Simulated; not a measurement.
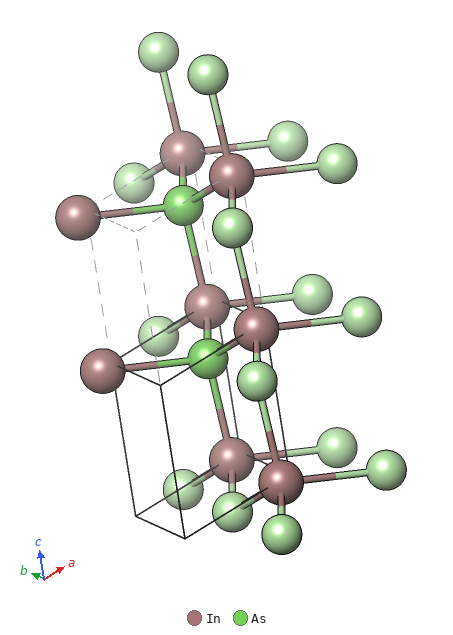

A ball-and-stick rendering, viewed slightly off an axis. Solid lines give the simulation cell, repeated here 1×1×2 times. Every bond is drawn to its end, so some atoms lie outside the box, in fainter colours.

The input file of the run:
```yaml
crystal:
  lattice:
    - [0.0, 3.024, 3.024]
    - [3.024, 0.0, 3.024]
    - [3.024, 3.024, 0.0]
  atoms:
    - { symbol: In, position: [-0.0744047619, 0.0248015873, -0.0248015873] }
    - { symbol: As, position: [0.75, 0.75, 0.75] }
basis:
  ecutwfc: 500
kpoints:
  mp_grid: { grid: [10, 10, 10] }
hamiltonian:
  xc: r2scan
scf:
  occupations: { method: gaussian, width: 0.03 }
output:
  forces: true
  stress: true
  eigenvalues: true
```
Run as:
```sh
dft run input.yaml --threads 1 --pin off --max-ram 2560MiB --backend cpu --events-out ev --progress --plain --runs-dir out
```

Method used: unnamed code, DFT r2SCAN, scalar-relativistic, plane waves, PAW. It ran with a basis cut at 500 eV, 10×10×10 k-points, Gaussian smearing of 0.03 eV, no spin polarisation.

Question: Classify it as metallic or gapped, with the value.

Answer: A semiconductor at this level, with a gap of 0.11 eV on the k-mesh (the true edges may lie between mesh points, so the gap can be somewhat smaller).

Question: What pressure does the calculation give for this cell?

Answer: The computed pressure is 4.4 GPa (compressed: it would expand). The stress isn't hydrostatic: its largest component is 7.8 GPa in size.

The cell started as a structure as deposited in the Crystallography Open Database. The cell was then strained or its atoms displaced on purpose. It was run through an electronic-structure code as a DFT input.

At this level of theory the run's own cell isn't at rest (compressed, at 4 GPa and force components up to 2.3 eV/Å), so its distances can differ from those at equilibrium, the more so the softer the solid.

The r2SCAN single point behind this (2 atoms in its input) took 3.4 min on one thread of Intel Xeon at 2.5 GHz (Skylake/Cascade Lake), with a peak memory of 0.99 GiB. The host was shared with other jobs. The program was a development build.
